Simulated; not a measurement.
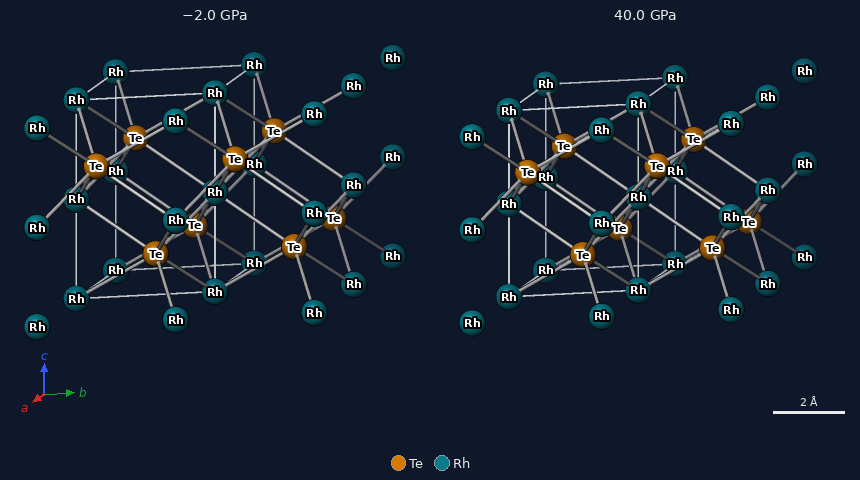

Solid TeRh (set up in P6_3/mmc), relaxed (cell and atoms) at several target pressures. The picture shows the first and the last member. Style: ball-and-stick. Shown: the cell of the calculation, repeated 2 × 2 × 1 with one cell outlined, slightly off an axis.

Computed with an electronic-structure code: DFT r2SCAN, scalar-relativistic, plane waves, PAW. Set-up: plane-wave cutoff 500 eV; k-point mesh 12 × 12 × 8; occupations gaussian; smearing width 0.1 eV; no spin polarisation; cell and atoms relaxed; force threshold 0.008 eV/Å.

```tsv
pressure (GPa)	volume (Å³/atom)	a (Å)	c (Å)
−2.0	20.293	4.042	5.738
0.0	19.979	4.020	5.709
2.0	19.695	4.001	5.683
5.0	19.307	3.974	5.647
10.0	18.750	3.934	5.595
20.0	?	?	?
40.0	16.593	3.774	5.381
```

Question: Fill in the missing row.

Answer: Murnaghan's form V = V₀(1 + B′P/B₀)^(−1/B′), with V₀ = 19.979 Å³ from the row at zero pressure, fits the other rows with B₀ = 135 GPa and B′ = 4.71 (largest miss 0.005 Å³). At 20.0 GPa it gives 19.979 × (1 + 4.71 × 20.0/135)^(−1/4.71) = 17.855 Å³ per atom. The calculation gives 17.859 Å³/atom (a = 3.869 Å, c = 5.510 Å). The estimate is 0.004 Å³/atom too low. From the first member to the last: Rh–Te 2.739 → 2.561 Å, Rh–Rh 2.869 → 2.691 Å.

The whole series:

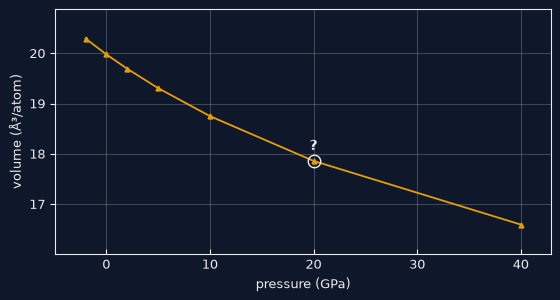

Whether another phase lies lower wasn't checked.

Timing: 7 of the runs behind this (inputs of 4 atoms) took 2.2 to 3.9 min of wall time each (median 2.9 min), on one thread of Arm Neoverse V1. Among them: r2SCAN cell relaxation, 3.9 min. Launch command: `dft run input.yaml --threads 1 --pin off --max-ram 2560MiB --backend cpu --events-out ev --progress --plain --runs-dir out`. The hosts were shared, so the times are rough. The program was a development build.
